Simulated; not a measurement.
## Geometry relaxation of AlGaN₂ (part 1 of 2)

The run: geometry relaxation of AlGaN₂ (P3m1, 4 atoms in the cell). Method and program: DFT, PBEsol, plane waves, PAW, no spin polarisation.

The structure derives from a Materials Project entry. Some settings of this run were made unusual or wrong on purpose. Figures and captions count atoms from 1; the log counts them from 0 in places.

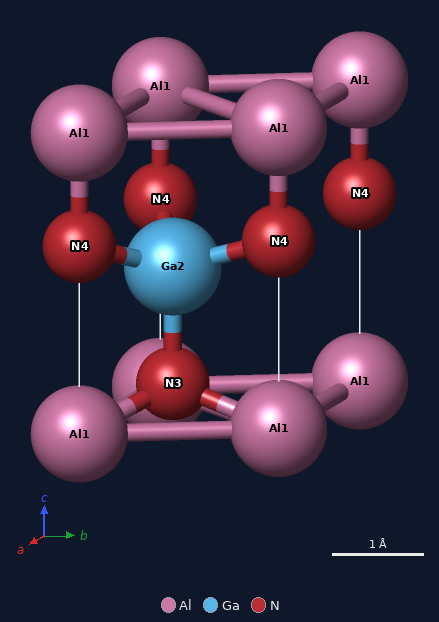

Fig. 1: The starting structure (ball-and-stick view of the cell of the calculation, seen slightly off an axis; atoms are numbered from 1 in the order of the input).

**What the run reported**

```tsv
quantity	value
outcome	converged
space group (tolerance 0.01 Å)	P3m1 (156)
electrons treated	26
free energy	−4963.7618 eV
Fermi energy	37.114 eV
gap on the k-point mesh	none (metallic)
pressure	1633.50 GPa
final volume	14.39 Å³
largest force (length of the vector) at the end	0.001 eV/Å
final cell	a = 2.203 Å, b = 2.203 Å, c = 3.425 Å, α = 90.00°, β = 90.00°, γ = 120.00°
hardware	1 thread of Arm Neoverse V2, 24 GiB of memory available, shared host
wall time	57 s
peak memory	0.32 GiB
```

This input holds a deliberate fault: a lattice far too small (`crystal.lattice`). The atoms are squeezed together and the pressure is enormous. The program still converged; that alone doesn't make its numbers results for the intended system. The program warns: the SCF threshold is looser than advised for the printed stress.

**The input**
```yaml
crystal:
  lattice:
    - [2.20267376, 0.0, 0.0]
    - [-1.10133688, 1.90757143, 0.0]
    - [0.0, 0.0, 3.42475925]
  atoms:
    - { symbol: Al, position: [0.0, 0.0, 1.0014744654] }
    - { symbol: Ga, position: [0.6666666667, 0.3333333333, 0.4991705508] }
    - { symbol: "N", position: [0.6666666667, 0.3333333333, 0.1105516836] }
    - { symbol: "N", position: [0.0, 0.0, 0.6252033101] }
basis:
  ecutwfc: 420
kpoints:
  mp_grid: { grid: [12, 12, 6] }
hamiltonian:
  xc: pbesol
scf:
  occupations: { method: gaussian, width: 0.02 }
  max_iter: 60
output:
  forces: true
  eigenvalues: true
  stress: true
relax:
  adjacent_minimum: "off"
  f_tol: 0.008
  max_steps: 40
```

Launch command:
```bash
dft run input.yaml --threads 1 --pin off --max-ram 2560MiB --backend cpu --events-out ev --progress --plain --runs-dir out
```

**What the program printed**
```
Warning: output.stress: scf.convergence.dr2_threshold = 6.4e-8 eV (the default of a walk held to its f_tol) is looser than the 4e-10 eV advised for a printed stress (1e-10 eV for each atom of the cell: 4). What an SCF threshold leaves in a stress goes as its square root, and in the free energy as the threshold itself, and one threshold admits the most on a small cell: of the crystals measured, under no hybrid functional and no lock of the moments, on runs that ended without the residual-converged pass, on stresses that held no estimate of that error, the worst erred by over 100 MPa in a component at 1e-7 eV an atom and by under 5 at 1e-10. Every solve of this run answers to scf.convergence.dr2_threshold, and the tensor of one is reported: a single SCF on the reported geometry and on this run's grids (its basis.xc_grid and basis.ecutrho_ratio typed), with scf.convergence.dr2_threshold at 4e-10 eV or tighter, prints it and tightens no other solve. Else set scf.convergence.dr2_threshold to 4e-10 eV or tighter. The threshold is an SCF's pass mark: one that does not reach it within its budget of iterations ends unconverged, or closes short of it on a stop that the run arms, and scf.convergence.dr2_threshold's page says what that costs each kind of run
The last accepted step is kept in [file] (removed where the run ends without a failure and the disk answers)
Engine: dft, aarch64-unknown-linux-gnu
Pseudopotentials: kind: paw
Pseudopotential: Al, paw, valence charge 3, recommended cutoff 420 eV (normal), Al.paw
Pseudopotential: Ga, paw, valence charge 13, recommended cutoff 420 eV (normal), Ga.paw
Pseudopotential: N, paw, valence charge 5, recommended cutoff 420 eV (normal), N.paw
Functional definition: PBEsol
  exchange = pbesol_x
  correlation = pbesol_c
Crystal: 4 atoms, lattice volume = 14.390 Å³
Basis set: ecut = 420 eV, 287 PW (Γ), exchange–correlation on 30×30×48 points (8 copies of the dense FFT grid, shifted against one another)
Bands: 17, of which v1, the nominal top of the filled ones, is band 13 counted from 1 (12 counted from 0)
Symmetry: 6 space group operations
Space group: P3m1 (ITA 156), of the structure as read, at distance tolerance 2.4e-5 Å
k-points: 100 of 864 (time reversal used)
Non-local potential: Al, projectors of the file, l = 0: 2, l = 1: 2, l = 2: 1
Non-local potential: Ga, projectors of the file, l = 0: 2, l = 1: 2, l = 2: 3, l = 3: 1
Non-local potential: N, projectors of the file, l = 0: 2, l = 1: 2, l = 2: 1
PAW form: soft (Blöchl's): semilocal exchange-correlation on the pseudo side does not see the compensation charge
PAW frozen core: Al, regenerated for the run's functional, and the local potential with it (the file was generated under x = pbe(κ = 0.804, μ = 0.2195149727645171), c = pbe(β = 0.06672455060314922))
PAW frozen core: Ga, regenerated for the run's functional, and the local potential with it (the file was generated under x = pbe(κ = 0.804, μ = 0.2195149727645171), c = pbe(β = 0.06672455060314922))
PAW frozen core: N, regenerated for the run's functional, and the local potential with it (the file was generated under x = pbe(κ = 0.804, μ = 0.2195149727645171), c = pbe(β = 0.06672455060314922))
PAW one-centre angular grid: Al, 110 points (default); XC on 64 Gauss nodes
PAW one-centre angular grid: Ga, 590 points (default); XC on 64 Gauss nodes
PAW one-centre angular grid: N, 110 points (default); XC on 64 Gauss nodes
Initial density: superposition of atomic densities (neutral atoms: chi_scale 0, normalization atom), corrected by the library's trained network
Initial wavefunctions: pseudopotential atomic-orbital guess
Functional: x = pbesol(κ = 0.804, μ = 0.12345679012345678), c = pbesol(β = 0.046)
SCF iter   1: F=—  HF=-4959.297951 eV  |F-HF|=—  |Δ(HF+E_count)|=         —  Δρ=1.22e-1  dr2=1.93e0  ethr=1.77e-3  ⟨swp⟩=10.0  Hψ=14381  notcnv=0
preconditioner: auto → none  [insulator: Δε(μ)=2.398 eV  Ē_g=27.101 eV  σ=0.020 eV  W_gap=1.00  n_scr=2 (ndim 8)  ℏωp=49.9 eV  f_vac=0.000  D(μ)=0.00/eV (n_scr^D=0)  ε∞_Penn≈4.4]
SCF iter   2: F=—  HF=-4958.716331 eV  |F-HF|=—  |Δ(HF+E_count)|=   5.82e-1  Δρ=4.56e-2  dr2=1.42e-1  ethr=1.77e-3  ⟨swp⟩=4.7  Hψ=5606  notcnv=0  defer=3
SCF iter   3: F=—  HF=-4958.675642 eV  |F-HF|=—  |Δ(HF+E_count)|=   4.07e-2  Δρ=2.05e-2  dr2=2.30e-2  ethr=5.46e-4  ⟨swp⟩=4.5  Hψ=5051  notcnv=0
SCF iter   4: F=—  HF=-4958.680800 eV  |F-HF|=—  |Δ(HF+E_count)|=   5.16e-3  Δρ=6.74e-3  dr2=3.95e-3  ethr=8.84e-5  ⟨swp⟩=4.0  Hψ=4552  notcnv=0
SCF iter   5: F=—  HF=-4958.679351 eV  |F-HF|=—  |Δ(HF+E_count)|=   1.45e-3  Δρ=1.63e-3  dr2=7.89e-5  ethr=1.52e-5  ⟨swp⟩=3.3  Hψ=4228  notcnv=0  defer=1
SCF iter   6: F=—  HF=-4958.679531 eV  |F-HF|=—  |Δ(HF+E_count)|=   1.80e-4  Δρ=3.86e-4  dr2=6.72e-6  ethr=3.04e-7  ⟨swp⟩=3.5  Hψ=3912  notcnv=0
SCF iter   7: F=-4958.679534 eV  HF=-4958.679534 eV  |F-HF|=1.84e-8  |Δ(HF+E_count)|=   3.03e-6  Δρ=6.84e-5  dr2=1.97e-7  ethr=6.15e-9  ⟨swp⟩=10.8  Hψ=12195  notcnv=0
SCF 1 converged in 7 iterations: F = -4958.679534 eV  dr2 = 1.97e-7
  greatest PAW one-centre occupation: 1.439 electrons in one spin orbital (limit 2), on the Al atom at site 0 (counted from 0), in its partial waves of l = 2
relax step   1: F+E_penalty+E_count = -4958.67953373 eV  Δ(F+E_penalty+E_count) = +0.000e0 eV  max|allowed force component| = 1.472e1 eV/Å  Δτ_max = 0.0000 Å  (7 SCF iters, dr2 threshold 1.60e-6 eV, accepted)
Initial density: handed on by an earlier stage of this run
Initial wavefunctions: those handed on with the density
iter 1 solved again at ethr=2.12e-5 eV; its pass at ethr=3.10e-3 eV (dr2=5.52e-3 eV) is discarded
SCF iter   1: F=—  HF=-4958.820793 eV  |F-HF|=—  |Δ(HF+E_count)|=         —  Δρ=7.62e-3  dr2=6.27e-3  ethr=2.12e-5  ⟨swp⟩=3.9  Hψ=9062  notcnv=0
preconditioner: auto → none  [insulator: Δε(μ)=1.502 eV  Ē_g=26.501 eV  σ=0.020 eV  W_gap=1.00  n_scr=2 (ndim 8)  ℏωp=49.9 eV  f_vac=0.000  D(μ)=0.00/eV (n_scr^D=0)  ε∞_Penn≈4.5]
SCF iter   2: F=—  HF=-4958.818733 eV  |F-HF|=—  |Δ(HF+E_count)|=   2.06e-3  Δρ=2.31e-3  dr2=5.69e-4  ethr=2.12e-5  ⟨swp⟩=4.5  Hψ=4468  notcnv=0  defer=1
SCF iter   3: F=—  HF=-4958.818585 eV  |F-HF|=—  |Δ(HF+E_count)|=   1.48e-4  Δρ=1.16e-3  dr2=6.80e-5  ethr=2.19e-6  ⟨swp⟩=3.2  Hψ=3957  notcnv=0
SCF iter   4: F=—  HF=-4958.818593 eV  |F-HF|=—  |Δ(HF+E_count)|=   7.94e-6  Δρ=5.74e-4  dr2=2.08e-5  ethr=2.62e-7  ⟨swp⟩=12.3  Hψ=12511  notcnv=0
SCF iter   5: F=—  HF=-4958.818590 eV  |F-HF|=—  |Δ(HF+E_count)|=   2.42e-6  Δρ=1.46e-4  dr2=1.12e-6  ethr=8.02e-8  ⟨swp⟩=10.7  Hψ=11289  notcnv=0
SCF iter   6: F=-4958.818591 eV  HF=-4958.818591 eV  |F-HF|=5.78e-8  |Δ(HF+E_count)|=   7.13e-7  Δρ=3.14e-5  dr2=9.46e-8  ethr=4.29e-9  ⟨swp⟩=8.3  Hψ=9527  notcnv=0
SCF 2 converged in 6 iterations: F = -4958.818591 eV  dr2 = 9.46e-8
  greatest PAW one-centre occupation: 1.462 electrons in one spin orbital (limit 2), on the Al atom at site 0 (counted from 0), in its partial waves of l = 2
relax step   2: F+E_penalty+E_count = -4958.81859108 eV  Δ(F+E_penalty+E_count) = -1.391e-1 eV  max|allowed force component| = 1.173e1 eV/Å  Δτ_max = 0.0093 Å  (6 SCF iters, dr2 threshold 1.00e-4 eV, accepted)
iter 1 solved again at ethr=1.86e-4 eV; its pass at ethr=3.10e-3 eV (dr2=4.83e-2 eV) is discarded
SCF iter   1: F=—  HF=-4959.272154 eV  |F-HF|=—  |Δ(HF+E_count)|=         —  Δρ=2.29e-2  dr2=4.90e-2  ethr=1.86e-4  ⟨swp⟩=2.2  Hψ=11158  notcnv=0
preconditioner: auto → none  [insulator: Δε(μ)=1.366 eV  Ē_g=26.388 eV  σ=0.020 eV  W_gap=1.00  n_scr=2 (ndim 8)  ℏωp=49.9 eV  f_vac=0.000  D(μ)=0.00/eV (n_scr^D=0)  ε∞_Penn≈4.6]
SCF iter   2: F=—  HF=-4959.254045 eV  |F-HF|=—  |Δ(HF+E_count)|=   1.81e-2  Δρ=7.28e-3  dr2=4.81e-3  ethr=1.86e-4  ⟨swp⟩=4.5  Hψ=4278  notcnv=0  defer=2
SCF iter   3: F=—  HF=-4959.252769 eV  |F-HF|=—  |Δ(HF+E_count)|=   1.28e-3  Δρ=3.26e-3  dr2=6.79e-4  ethr=1.85e-5  ⟨swp⟩=3.6  Hψ=4311  notcnv=0
SCF iter   4: F=—  HF=-4959.252682 eV  |F-HF|=—  |Δ(HF+E_count)|=   8.75e-5  Δρ=7.21e-4  dr2=1.83e-5  ethr=3.85e-7  ⟨swp⟩=10.9  Hψ=15050  notcnv=0
SCF iter   5: F=—  HF=-4959.252701 eV  |F-HF|=—  |Δ(HF+E_count)|=   1.86e-5  Δρ=3.74e-4  dr2=7.31e-6  ethr=7.06e-8  ⟨swp⟩=11.7  Hψ=11907  notcnv=0
SCF iter   6: F=-4959.252702 eV  HF=-4959.252702 eV  |F-HF|=1.98e-7  |Δ(HF+E_count)|=   1.39e-6  Δρ=5.90e-5  dr2=2.85e-7  ethr=2.81e-8  ⟨swp⟩=8.9  Hψ=10380  notcnv=0
SCF 3 converged in 6 iterations: F = -4959.252702 eV  dr2 = 2.85e-7
  greatest PAW one-centre occupation: 1.512 electrons in one spin orbital (limit 2), on the Al atom at site 0 (counted from 0), in its partial waves of l = 2
relax step   3: F+E_penalty+E_count = -4959.25270174 eV  Δ(F+E_penalty+E_count) = -4.341e-1 eV  max|allowed force component| = 1.036e1 eV/Å  Δτ_max = 0.0339 Å  (6 SCF iters, dr2 threshold 1.00e-4 eV, accepted)
SCF iter   1: F=—  HF=-4959.684190 eV  |F-HF|=—  |Δ(HF+E_count)|=         —  Δρ=2.33e-2  dr2=4.28e-2  ethr=2.29e-3  ⟨swp⟩=7.6  Hψ=9189  notcnv=0
preconditioner: auto → none  [insulator: Δε(μ)=1.057 eV  Ē_g=26.264 eV  σ=0.020 eV  W_gap=1.00  n_scr=2 (ndim 8)  ℏωp=49.9 eV  f_vac=0.000  D(μ)=0.00/eV (n_scr^D=0)  ε∞_Penn≈4.6]
SCF iter   2: F=—  HF=-4959.666275 eV  |F-HF|=—  |Δ(HF+E_count)|=   1.79e-2  Δρ=7.12e-3  dr2=3.53e-3  ethr=1.65e-4  ⟨swp⟩=4.0  Hψ=5184  notcnv=0
SCF iter   3: F=—  HF=-4959.665212 eV  |F-HF|=—  |Δ(HF+E_count)|=   1.06e-3  Δρ=3.12e-3  dr2=4.86e-4  ethr=1.36e-5  ⟨swp⟩=4.3  Hψ=4366  notcnv=0
SCF iter   4: F=—  HF=-4959.665152 eV  |F-HF|=—  |Δ(HF+E_count)|=   6.04e-5  Δρ=6.26e-4  dr2=2.54e-5  ethr=3.85e-7  ⟨swp⟩=10.8  Hψ=14597  notcnv=0
SCF iter   5: F=—  HF=-4959.665146 eV  |F-HF|=—  |Δ(HF+E_count)|=   5.71e-6  Δρ=3.25e-4  dr2=8.83e-6  ethr=9.75e-8  ⟨swp⟩=12.1  Hψ=12197  notcnv=0
SCF iter   6: F=-4959.665144 eV  HF=-4959.665144 eV  |F-HF|=1.57e-7  |Δ(HF+E_count)|=   2.31e-6  Δρ=6.88e-5  dr2=3.44e-7  ethr=3.40e-8  ⟨swp⟩=9.4  Hψ=10660  notcnv=0
SCF 4 converged in 6 iterations: F = -4959.665144 eV  dr2 = 3.44e-7
  greatest PAW one-centre occupation: 1.519 electrons in one spin orbital (limit 2), on the Al atom at site 0 (counted from 0), in its partial waves of l = 2
relax step   4: F+E_penalty+E_count = -4959.66514355 eV  Δ(F+E_penalty+E_count) = -4.124e-1 eV  max|allowed force component| = 7.338e0 eV/Å  Δτ_max = 0.0320 Å  (6 SCF iters, dr2 threshold 1.00e-4 eV, accepted)
iter 1 solved again at ethr=5.03e-4 eV; its pass at ethr=3.10e-3 eV (dr2=1.31e-1 eV) is discarded
SCF iter   1: F=—  HF=-4960.306781 eV  |F-HF|=—  |Δ(HF+E_count)|=         —  Δρ=3.95e-2  dr2=1.31e-1  ethr=5.03e-4  ⟨swp⟩=1.9  Hψ=13221  notcnv=0
preconditioner: auto → none  [insulator: Δε(μ)=0.616 eV  Ē_g=25.935 eV  σ=0.020 eV  W_gap=1.00  n_scr=2 (ndim 8)  ℏωp=49.9 eV  f_vac=0.000  D(μ)=0.00/eV (n_scr^D=0)  ε∞_Penn≈4.7]
SCF iter   2: F=—  HF=-4960.260492 eV  |F-HF|=—  |Δ(HF+E_count)|=   4.63e-2  Δρ=1.16e-2  dr2=1.15e-2  ethr=5.03e-4  ⟨swp⟩=4.9  Hψ=4718  notcnv=0  defer=2
SCF iter   3: F=—  HF=-4960.256614 eV  |F-HF|=—  |Δ(HF+E_count)|=   3.88e-3  Δρ=5.75e-3  dr2=1.68e-3  ethr=4.41e-5  ⟨swp⟩=4.6  Hψ=5052  notcnv=0
SCF iter   4: F=—  HF=-4960.256585 eV  |F-HF|=—  |Δ(HF+E_count)|=   2.91e-5  Δρ=2.66e-3  dr2=4.35e-4  ethr=6.46e-6  ⟨swp⟩=3.0  Hψ=3892  notcnv=0
SCF iter   5: F=—  HF=-4960.256486 eV  |F-HF|=—  |Δ(HF+E_count)|=   9.83e-5  Δρ=7.34e-4  dr2=2.83e-5  ethr=3.85e-7  ⟨swp⟩=10.9  Hψ=14714  notcnv=0
SCF iter   6: F=—  HF=-4960.256493 eV  |F-HF|=—  |Δ(HF+E_count)|=   6.33e-6  Δρ=1.37e-4  dr2=1.07e-6  ethr=1.09e-7  ⟨swp⟩=10.7  Hψ=11312  notcnv=0
SCF iter   7: F=-4960.256493 eV  HF=-4960.256493 eV  |F-HF|=1.53e-8  |Δ(HF+E_count)|=   4.51e-7  Δρ=1.20e-5  dr2=1.15e-8  ethr=4.13e-9  ⟨swp⟩=7.7  Hψ=9026  notcnv=0
SCF 5 converged in 7 iterations: F = -4960.256493 eV  dr2 = 1.15e-8
  greatest PAW one-centre occupation: 1.586 electrons in one spin orbital (limit 2), on the Al atom at site 0 (counted from 0), in its partial waves of l = 2
relax step   5: F+E_penalty+E_count = -4960.25649313 eV  Δ(F+E_penalty+E_count) = -5.913e-1 eV  max|allowed force component| = 6.038e0 eV/Å  Δτ_max = 0.0475 Å  (7 SCF iters, dr2 threshold 1.00e-4 eV, accepted)
iter 1 solved again at ethr=2.25e-3 eV; its pass at ethr=3.10e-3 eV (dr2=5.85e-1 eV) is discarded
SCF iter   1: F=—  HF=-4961.356797 eV  |F-HF|=—  |Δ(HF+E_count)|=         —  Δρ=8.11e-2  dr2=5.87e-1  ethr=2.25e-3  ⟨swp⟩=1.1  Hψ=14678  notcnv=0
preconditioner: auto → none  [insulator: Δε(μ)=0.045 eV  Ē_g=25.150 eV  σ=0.020 eV  W_gap=0.58  n_scr=2 (ndim 8)  ℏωp=49.9 eV  f_vac=0.000  D(μ)=0.77/eV (n_scr^D=2)  ε∞_Penn≈4.9]
SCF iter   2: F=—  HF=-4961.155127 eV  |F-HF|=—  |Δ(HF+E_count)|=   2.02e-1  Δρ=2.21e-2  dr2=4.73e-2  ethr=2.25e-3  ⟨swp⟩=5.0  Hψ=4592  notcnv=0  defer=2
SCF iter   3: F=—  HF=-4961.138741 eV  |F-HF|=—  |Δ(HF+E_count)|=   1.64e-2  Δρ=1.03e-2  dr2=4.91e-3  ethr=1.82e-4  ⟨swp⟩=4.4  Hψ=5127  notcnv=0
SCF iter   4: F=—  HF=-4961.139352 eV  |F-HF|=—  |Δ(HF+E_count)|=   6.11e-4  Δρ=3.76e-3  dr2=7.02e-4  ethr=1.89e-5  ⟨swp⟩=3.0  Hψ=3802  notcnv=0  defer=2
SCF iter   5: F=—  HF=-4961.139542 eV  |F-HF|=—  |Δ(HF+E_count)|=   1.90e-4  Δρ=1.46e-3  dr2=2.30e-4  ethr=2.70e-6  ⟨swp⟩=3.2  Hψ=4242  notcnv=0
SCF iter   6: F=—  HF=-4961.139496 eV  |F-HF|=—  |Δ(HF+E_count)|=   4.63e-5  Δρ=2.28e-4  dr2=4.21e-6  ethr=3.85e-7  ⟨swp⟩=10.4  Hψ=14435  notcnv=0
SCF iter   7: F=-4961.139495 eV  HF=-4961.139495 eV  |F-HF|=1.75e-7  |Δ(HF+E_count)|=   9.31e-7  Δρ=5.32e-5  dr2=2.32e-7  ethr=1.62e-8  ⟨swp⟩=9.1  Hψ=10164  notcnv=0
SCF 6 converged in 7 iterations: F = -4961.139495 eV  dr2 = 2.32e-7
  greatest PAW one-centre occupation: 1.741 electrons in one spin orbital (limit 2), on the Al atom at site 0 (counted from 0), in its partial waves of l = 2
relax step   6: F+E_penalty+E_count = -4961.13949458 eV  Δ(F+E_penalty+E_count) = -8.830e-1 eV  max|allowed force component| = 6.633e0 eV/Å  Δτ_max = 0.0818 Å  (7 SCF iters, dr2 threshold 1.00e-4 eV, accepted)
SCF iter   1: F=—  HF=-4962.440754 eV  |F-HF|=—  |Δ(HF+E_count)|=         —  Δρ=1.08e-1  dr2=1.38e0  ethr=3.10e-3  ⟨swp⟩=10.0  Hψ=13220  notcnv=0
preconditioner: auto → none  [insulator: Δε(μ)=0.041 eV  Ē_g=24.461 eV  σ=0.020 eV  W_gap=0.57  n_scr=2 (ndim 8)  ℏωp=49.9 eV  f_vac=0.000  D(μ)=0.80/eV (n_scr^D=2)  ε∞_Penn≈5.2]
SCF iter   2: F=—  HF=-4962.014289 eV  |F-HF|=—  |Δ(HF+E_count)|=   4.26e-1  Δρ=3.02e-2  dr2=8.09e-2  ethr=3.10e-3  ⟨swp⟩=4.7  Hψ=4656  notcnv=0  defer=10
SCF iter   3: F=—  HF=-4961.987984 eV  |F-HF|=—  |Δ(HF+E_count)|=   2.63e-2  Δρ=8.46e-3  dr2=8.51e-3  ethr=3.11e-4  ⟨swp⟩=5.5  Hψ=4798  notcnv=0  defer=9
SCF iter   4: F=—  HF=-4961.986209 eV  |F-HF|=—  |Δ(HF+E_count)|=   1.77e-3  Δρ=3.51e-3  dr2=1.07e-3  ethr=3.27e-5  ⟨swp⟩=4.4  Hψ=4897  notcnv=0  defer=5
SCF iter   5: F=—  HF=-4961.986054 eV  |F-HF|=—  |Δ(HF+E_count)|=   1.55e-4  Δρ=9.27e-4  dr2=3.98e-5  ethr=4.13e-6  ⟨swp⟩=3.2  Hψ=3980  notcnv=0  defer=4
SCF iter   6: F=—  HF=-4961.986046 eV  |F-HF|=—  |Δ(HF+E_count)|=   7.85e-6  Δρ=1.97e-4  dr2=1.80e-6  ethr=1.53e-7  ⟨swp⟩=15.2  Hψ=13990  notcnv=0
SCF iter   7: F=-4961.986046 eV  HF=-4961.986046 eV  |F-HF|=2.82e-8  |Δ(HF+E_count)|=   2.19e-7  Δρ=1.84e-5  dr2=1.44e-8  ethr=6.91e-9  ⟨swp⟩=7.5  Hψ=8786  notcnv=0
SCF 7 converged in 7 iterations: F = -4961.986046 eV  dr2 = 1.44e-8
  greatest PAW one-centre occupation: 1.712 electrons in one spin orbital (limit 2), on the Al atom at site 0 (counted from 0), in its partial waves of l = 2
relax step   7: F+E_penalty+E_count = -4961.98604639 eV  Δ(F+E_penalty+E_count) = -8.466e-1 eV  max|allowed force component| = 1.347e1 eV/Å  Δτ_max = 0.1075 Å  (7 SCF iters, dr2 threshold 1.00e-4 eV, accepted)
SCF iter   1: F=—  HF=-4964.267152 eV  |F-HF|=—  |Δ(HF+E_count)|=         —  Δρ=1.15e-1  dr2=1.62e0  ethr=3.10e-3  ⟨swp⟩=10.2  Hψ=13089  notcnv=0  defer=1
preconditioner: auto → none  [metal: Δε(μ)=0.018 eV  Ē_g=24.389 eV  σ=0.020 eV  W_gap=0.48  n_scr=2 (ndim 8)  ℏωp=49.9 eV  f_vac=0.000  D(μ)=1.28/eV (n_scr^D=22)]
SCF iter   2: F=—  HF=-4963.792522 eV  |F-HF|=—  |Δ(HF+E_count)|=   4.75e-1  Δρ=3.71e-2  dr2=1.00e-1  ethr=3.10e-3  ⟨swp⟩=4.3  Hψ=4496  notcnv=0  defer=11
SCF iter   3: F=—  HF=-4963.752117 eV  |F-HF|=—  |Δ(HF+E_count)|=   4.04e-2  Δρ=1.56e-2  dr2=2.00e-2  ethr=3.86e-4  ⟨swp⟩=4.5  Hψ=4329  notcnv=0  defer=8
SCF iter   4: F=—  HF=-4963.746371 eV  |F-HF|=—  |Δ(HF+E_count)|=   5.75e-3  Δρ=3.60e-3  dr2=6.40e-4  ethr=7.69e-5  ⟨swp⟩=4.9  Hψ=4564  notcnv=0  defer=6
SCF iter   5: F=—  HF=-4963.746239 eV  |F-HF|=—  |Δ(HF+E_count)|=   1.32e-4  Δρ=1.17e-3  dr2=7.34e-5  ethr=2.46e-6  ⟨swp⟩=3.1  Hψ=4161  notcnv=0  defer=5
SCF iter   6: F=—  HF=-4963.746236 eV  |F-HF|=—  |Δ(HF+E_count)|=   3.86e-6  Δρ=2.02e-4  dr2=2.21e-6  ethr=2.82e-7  ⟨swp⟩=15.6  Hψ=13821  notcnv=0
SCF iter   7: F=-4963.746235 eV  HF=-4963.746235 eV  |F-HF|=2.93e-8  |Δ(HF+E_count)|=   2.38e-7  Δρ=3.66e-5  dr2=8.13e-8  ethr=8.51e-9  ⟨swp⟩=9.0  Hψ=9582  notcnv=0
SCF 8 converged in 7 iterations: F = -4963.746235 eV  dr2 = 8.13e-8
  greatest PAW one-centre occupation: 1.356 electrons in one spin orbital (limit 2), on the Al atom at site 0 (counted from 0), in its partial waves of l = 2
```
